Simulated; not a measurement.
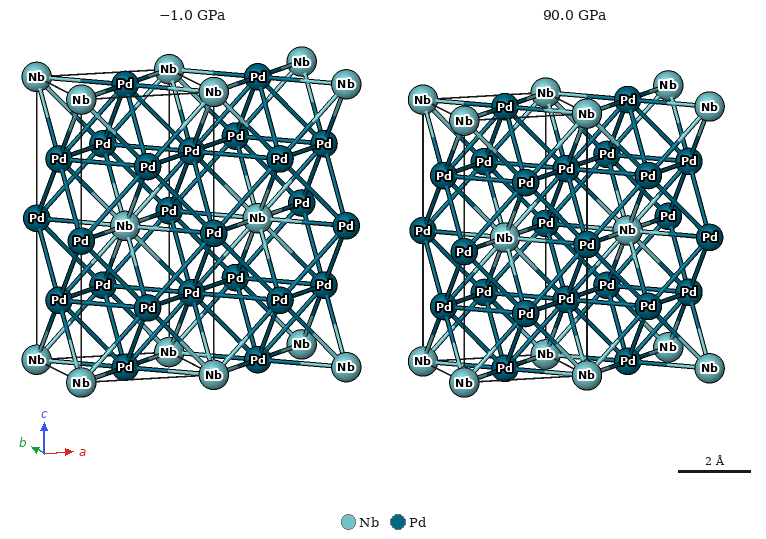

Solid NbPd$_{3}$ (set up in I4/mmm), relaxed (cell and atoms) at several target pressures. The picture shows the first and the last member. A ball-and-stick model of the conventional cell (2 times the calculation's cell), repeated 2 × 1 × 1 with one cell outlined, seen slightly off an axis. Lengths and directions refer to the drawn axes.

Computed with an electronic-structure code: DFT PBEsol, scalar-relativistic, plane waves, PAW. Settings: plane-wave cutoff 420 eV; k-point mesh 16 × 16 × 16; occupations gaussian; smearing width 0.1 eV; no spin polarisation; cell and atoms relaxed; force threshold 0.008 eV/Å.

| pressure (GPa) | volume (Å³/atom) | a (Å) | c (Å) |
| --- | --- | --- | --- |
| −1.0 | 15.037 | 3.884 | 7.976 |
| 0.0 | 14.971 | 3.877 | 7.966 |
| 1.0 | 14.906 | 3.872 | 7.953 |
| 4.0 | 14.716 | 3.856 | 7.920 |
| 12.0 | 14.283 | 3.818 | 7.840 |
| 25.0 | 13.704 | 3.766 | 7.732 |
| 50.0 | ? | ? | ? |
| 90.0 | 11.928 | 3.595 | 7.383 |

> Fill in the missing row.

Murnaghan's form V = V₀(1 + B′P/B₀)^(−1/B′), with V₀ = 14.971 Å³ from the row at zero pressure, fits the other rows with B₀ = 230 GPa and B′ = 4.41 (largest miss 0.006 Å³). At 50.0 GPa it gives 14.971 × (1 + 4.41 × 50.0/230)^(−1/4.41) = 12.854 Å³ per atom. The calculation gives 12.867 Å³/atom (a = 3.687 Å, c = 7.571 Å). The estimate is 0.013 Å³/atom too low. From the first member to the last: Nb–Pd 2.783 → 2.576 Å, Pd–Pd 2.783 → 2.576 Å, Nb–Pd 2.746 → 2.542 Å.

The whole series:

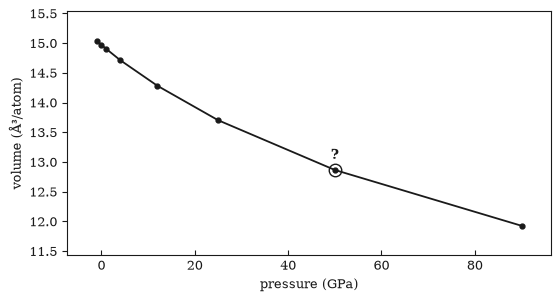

Whether another phase lies lower wasn't checked.

Run times: 8 of the runs behind this (inputs of 4 atoms) took 59 s to 2.4 min of wall time each (median 1.8 min), on one thread of Arm Neoverse V2 or Intel Xeon Platinum 8488C (Sapphire Rapids). For example: PBEsol cell relaxation, 2.4 min. Launch command of the longest: `dft run input.yaml --threads 1 --pin off --max-ram 3072MiB --backend cpu --events-out ev --progress --plain --runs-dir out`. The hosts were shared, and the program was a development build.
